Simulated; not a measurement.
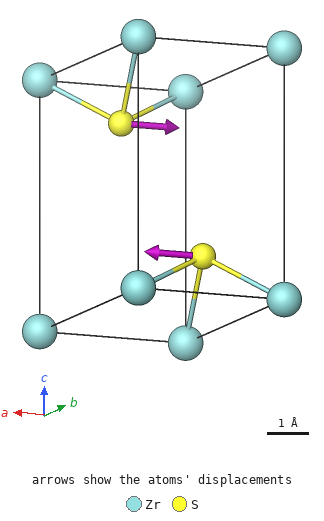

One vibrational mode of solid ZrS2 at the zone centre. The purple arrows are the displacements of the atoms (eigenvector over the root of the mass), of arbitrary overall length and sign. A ball-and-stick model of the cell of the calculation, seen from a free direction.

All numbers below come from an electronic-structure code, DFT PBE, scalar-relativistic, plane waves, PAW.

The input:
```yaml
crystal:
  lattice:
    - [3.6852175424, 0.0, 0.0]
    - [-1.8426087712, 3.1914920102, 0.0]
    - [0.0, 0.0, 6.7573248226]
  atoms:
    - { symbol: Zr, position: [0.0, 0.0, 0.0] }
    - { symbol: S, position: [0.3333333333, 0.6666666667, 0.2143383935] }
    - { symbol: S, position: [0.6666666667, 0.3333333333, 0.7856616065] }
basis:
  ecutwfc: 420
kpoints:
  mp_grid: { grid: [12, 12, 4] }
hamiltonian:
  xc: pbe
scf:
  occupations: { method: fixed }
output:
  eigenvalues: true
phonons:
  method: dfpt
  dielectric: true
  rigid_motions: translations
  eigenvectors: true
  qmesh: [2, 2, 1]
  temperatures: { t_max: 1000, t_step: 100 }
  qpath:
    path:
      - [[0.0, 0.0, 0.0], [0.5, 0.0, 0.0], [0.33333333, 0.33333333, 0.0], [0.0, 0.0, 0.0], [0.0, 0.0, 0.5], [0.5, 0.0, 0.5], [0.33333333, 0.33333333, 0.5], [0.0, 0.0, 0.5]]
      - [[0.5, 0.0, 0.5], [0.5, 0.0, 0.0]]
      - [[0.33333333, 0.33333333, 0.5], [0.33333333, 0.33333333, 0.0]]
    npoints: 8
```

Command:
```bash
dft run input.yaml --threads 1 --pin off --max-ram 2560MiB --backend cpu --events-out ev --progress --plain --runs-dir out
```

Frequencies are those without the non-analytic (LO–TO) term.

> Describe the mode and give its frequency.

This is the E_g mode (doubly degenerate; one member of the set is drawn) at 243 cm⁻¹, optical level 2 of 4, counted from below, Raman-active by symmetry. The Zr atoms stay at rest; atoms of one kind move against one another, with no net shift of their sublattice.

Cost: the PBE phonon run behind this took 4.8 min of wall time on one thread of Intel Xeon at 2.7 GHz, with a peak memory of 1.2 GiB. The host was shared, so the time is rough. The program was a development build.
